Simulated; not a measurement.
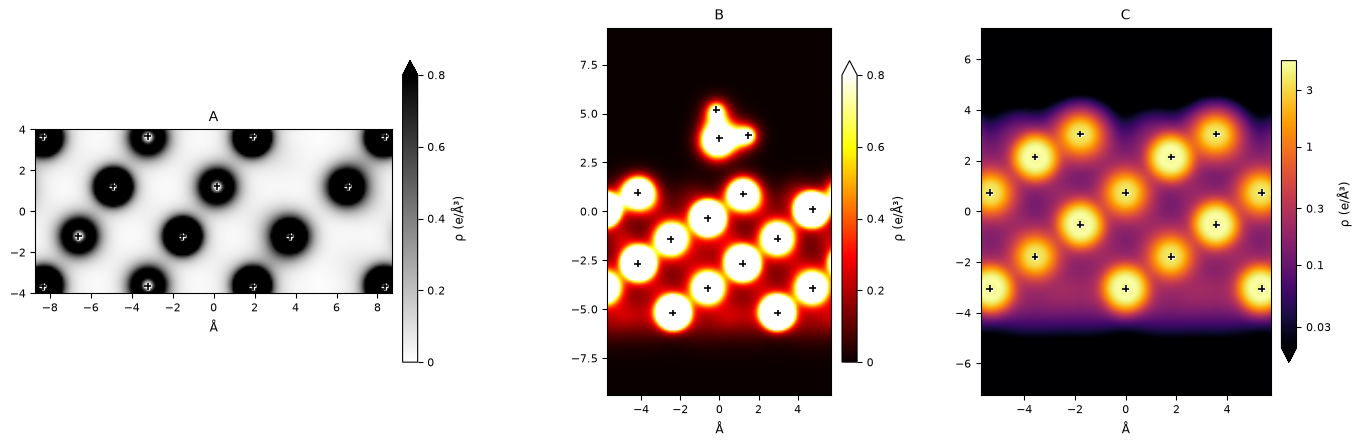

The valence charge density (pseudo) of 3 systems, each on a plane through atoms (crosses mark nuclei in the plane).

These are results of DFT PBE+D3(BJ), scalar-relativistic, plane waves, PAW, not measurements.

System 1: Bi₂Te₂Pb₂S₃, the (110) plane of the conventional cell. Space group P-3m1.

```yaml
crystal:
  lattice:
    - [4.22393, 0.00000, 0.00000]
    - [-2.11197, 3.65803, 0.00000]
    - [0.00000, 0.00000, 16.71029]
  atoms:
    - { symbol: Bi, position: [0.00000, 0.00000, 0.19294] }
    - { symbol: Bi, position: [0.00000, 0.00000, 0.80706] }
    - { symbol: Te, position: [0.33333, 0.66667, 0.91492] }
    - { symbol: Te, position: [0.66667, 0.33333, 0.08508] }
    - { symbol: Pb, position: [0.33333, 0.66667, 0.60186] }
    - { symbol: Pb, position: [0.66667, 0.33333, 0.39814] }
    - { symbol: S, position: [0.33333, 0.66667, 0.29707] }
    - { symbol: S, position: [0.66667, 0.33333, 0.70293] }
    - { symbol: S, position: [0.00000, 0.00000, 0.50000] }
```

System 2: NbN (slab), the (110) plane of the calculation cell, a cut from vacuum to vacuum. Relaxed with some atoms held in place (force components of up to 1.2 eV/Å remain on those).

```cif
data_structure
_symmetry_space_group_name_H-M 'P 1'
_symmetry_Int_Tables_number 1
_cell_length_a 6.2012
_cell_length_b 6.2012
_cell_length_c 22.3290
_cell_angle_alpha 90.000
_cell_angle_beta 90.000
_cell_angle_gamma 120.000
_cell_volume 743.61
loop_
_atom_site_label
_atom_site_type_symbol
_atom_site_fract_x
_atom_site_fract_y
_atom_site_fract_z
_atom_site_occupancy
Nb1 Nb 0.16667 0.33333 0.35828 1
Nb2 Nb 0.16667 0.83333 0.35828 1
Nb3 Nb 0.66667 0.33333 0.35828 1
Nb4 Nb 0.66667 0.83333 0.35828 1
N1 N 0.33333 0.16667 0.41497 1
N2 N 0.33333 0.66667 0.41497 1
N3 N 0.83333 0.16667 0.41497 1
N4 N 0.83333 0.66667 0.41497 1
Nb5 Nb 0.50000 0.50000 0.47166 1
Nb6 Nb 0.50000 0.00000 0.47166 1
Nb7 Nb 0.00000 0.50000 0.47166 1
Nb8 Nb 0.00000 0.00000 0.47166 1
N5 N 0.66667 0.33333 0.52787 1
N6 N 0.66667 0.83333 0.52787 1
N7 N 0.16667 0.33333 0.52787 1
N8 N 0.16667 0.83333 0.52787 1
Nb9 Nb 0.83333 0.66667 0.59105 1
Nb10 Nb 0.83333 0.16667 0.59105 1
Nb11 Nb 0.33333 0.66667 0.59105 1
Nb12 Nb 0.33333 0.16667 0.59105 1
N9 N 0.00000 0.50000 0.63171 1
N10 N 0.00000 0.00000 0.63171 1
N11 N 0.50000 0.50000 0.63171 1
N12 N 0.50000 0.00000 0.63171 1
```

System 3: Nb₁₂H₂SeN₁₂ (slab), the (110) plane of the calculation cell, a cut from vacuum to vacuum. Relaxed with some atoms held in place (force components of up to 1.5 eV/Å remain on those).

```yaml
crystal:
  lattice:
    - [6.20116, 0.00000, 0.00000]
    - [-3.10058, 5.37036, 0.00000]
    - [0.00000, 0.00000, 25.40973]
  atoms:
    - { symbol: Nb, position: [0.16667, 0.33333, 0.31484] }
    - { symbol: Nb, position: [0.16667, 0.83333, 0.31484] }
    - { symbol: Nb, position: [0.66667, 0.33333, 0.31484] }
    - { symbol: Nb, position: [0.66667, 0.83333, 0.31484] }
    - { symbol: N, position: [0.33333, 0.16667, 0.36466] }
    - { symbol: N, position: [0.33333, 0.66667, 0.36466] }
    - { symbol: N, position: [0.83333, 0.16667, 0.36466] }
    - { symbol: N, position: [0.83333, 0.66667, 0.36466] }
    - { symbol: Nb, position: [0.50000, 0.50000, 0.41447] }
    - { symbol: Nb, position: [0.50000, 0.00000, 0.41447] }
    - { symbol: Nb, position: [0.00000, 0.50000, 0.41447] }
    - { symbol: Nb, position: [0.00000, 0.00000, 0.41447] }
    - { symbol: N, position: [0.65697, 0.34229, 0.46333] }
    - { symbol: N, position: [0.65768, 0.81570, 0.46329] }
    - { symbol: N, position: [0.18568, 0.34270, 0.46331] }
    - { symbol: N, position: [0.16775, 0.83443, 0.46471] }
    - { symbol: Nb, position: [0.83907, 0.67164, 0.52265] }
    - { symbol: Nb, position: [0.83484, 0.16872, 0.50579] }
    - { symbol: Nb, position: [0.33610, 0.67226, 0.52345] }
    - { symbol: Nb, position: [0.33716, 0.17014, 0.52387] }
    - { symbol: N, position: [0.00409, 0.50609, 0.55418] }
    - { symbol: N, position: [0.00446, 0.00075, 0.55445] }
    - { symbol: N, position: [0.50243, 0.50271, 0.55702] }
    - { symbol: N, position: [0.49776, 0.00061, 0.55512] }
    - { symbol: Se, position: [0.92034, 0.14327, 0.66633] }
    - { symbol: H, position: [0.93747, 0.19049, 0.72383] }
    - { symbol: H, position: [0.05269, 0.00202, 0.67239] }
```

> Match each panel to its system.

Panel A is system 1, Bi₂Te₂Pb₂S₃: the plane holds Bi, Te, Pb and S. Pb–S (2.97 Å): ρ at the midpoint is about 0.22 e/Å³. Panel B is system 3, Nb₁₂H₂SeN₁₂: the plane holds Nb, N, Se and H. Se–H (1.48 Å): the density is about 1.5 e/Å³ at the midpoint. Panel C is system 2, NbN: the plane holds Nb and N. Nb–N (2.01 Å): ρ at the midpoint is about 0.92 e/Å³.

Wall times: PBE+D3(BJ) cell relaxation (9 atoms), 2.9 min on 2 threads; PBE+D3(BJ) relaxation (2 runs, 24 to 27 atoms), 3.4 to 10 min each on 4 threads. They ran on various AMD EPYC and Intel Xeon processors. Launch command of the longest: `dft run input.yaml --threads 4 --pin off --max-ram 12288MiB --backend cpu --events-out ev --progress --plain --runs-dir out`. The times give a sense of scale, and aren't a controlled comparison. The hosts were shared, so the times are rough. The program was a development build.
